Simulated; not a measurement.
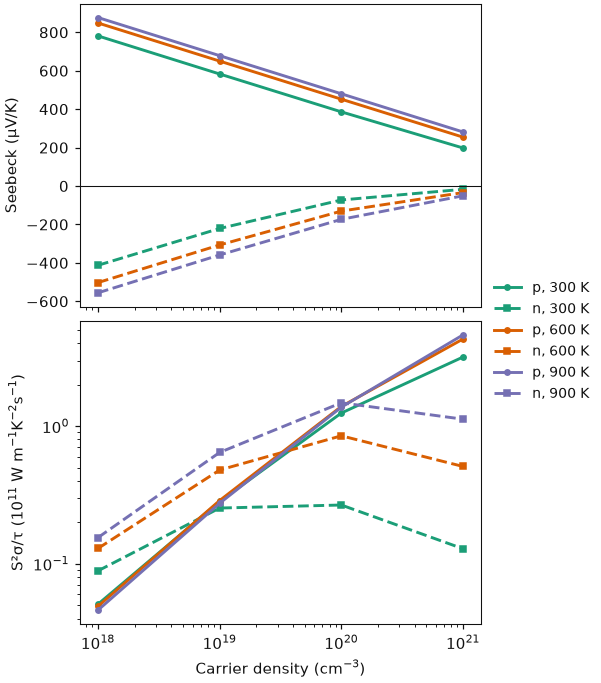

Seebeck coefficient and power factor over the relaxation time against doping (rigid bands, constant relaxation time, mean of three directions).

Input of the run:

```
crystal:
  lattice:
    - [5.0386983869, 0.0, 0.0]
    - [-2.5193491935, 4.3636408051, 0.0]
    - [0.0, 0.0, 5.5248549997]
  atoms:
    - { symbol: Si, position: [0.0, 0.5, 0.3333333333] }
    - { symbol: Si, position: [0.5, 0.5, 0.6666666667] }
    - { symbol: Si, position: [0.5, 0.0, 0.0] }
    - { symbol: O, position: [0.5843949023, 0.7921974512, 0.8333333333] }
    - { symbol: O, position: [0.7921974512, 0.5843949023, 0.5] }
    - { symbol: O, position: [0.7921974512, 0.2078025488, 0.1666666667] }
    - { symbol: O, position: [0.4156050977, 0.2078025488, 0.8333333333] }
    - { symbol: O, position: [0.2078025488, 0.4156050977, 0.5] }
    - { symbol: O, position: [0.2078025488, 0.7921974512, 0.1666666667] }
basis:
  ecutwfc: 420
kpoints:
  mp_grid: { grid: [6, 6, 4] }
hamiltonian:
  xc: lda
scf:
  occupations: { method: gaussian, width: 0.02 }
output:
  eigenvalues: true
  states_by_energy: {}
checkpoint:
  read: start.run
  write: ck
  compress: false
  write_wavefunctions: false
  write_every: 100000
```

Command:
```bash
dft run input.yaml --threads 4 --pin off --max-ram 12288MiB --backend cpu --events-out ev --progress --plain --runs-dir out
```

Q: What are the Seebeck coefficients at 300 K and 10¹⁹ cm⁻³, and what do they say about the bands?

A: At 300 K and 10¹⁹ cm⁻³ the Seebeck coefficient is 583 μV/K for holes and −221 μV/K for electrons; the larger size for holes shows the larger density-of-states mass of the valence band.

Q: How does the Seebeck coefficient move with doping and temperature?

A: At 300 K it goes from 781 to 198 μV/K for holes and from −413 to −17 μV/K for electrons between 10¹⁸ cm⁻³ and 10²¹ cm⁻³, so its size falls as carriers are added. At 10¹⁹ cm⁻³ the hole value goes from 583 to 678 μV/K on heating to 900 K.

The bands are interpolated from a finite k mesh, so the values are approximate.

Time and hardware: the calculation behind this (9 atoms in its input, 3 SCF iterations) took 12 min on 4 threads of virtual AMD Turin (Zen 5), with a peak memory of 2.2 GiB. The host was shared with other jobs. The program was a development build.
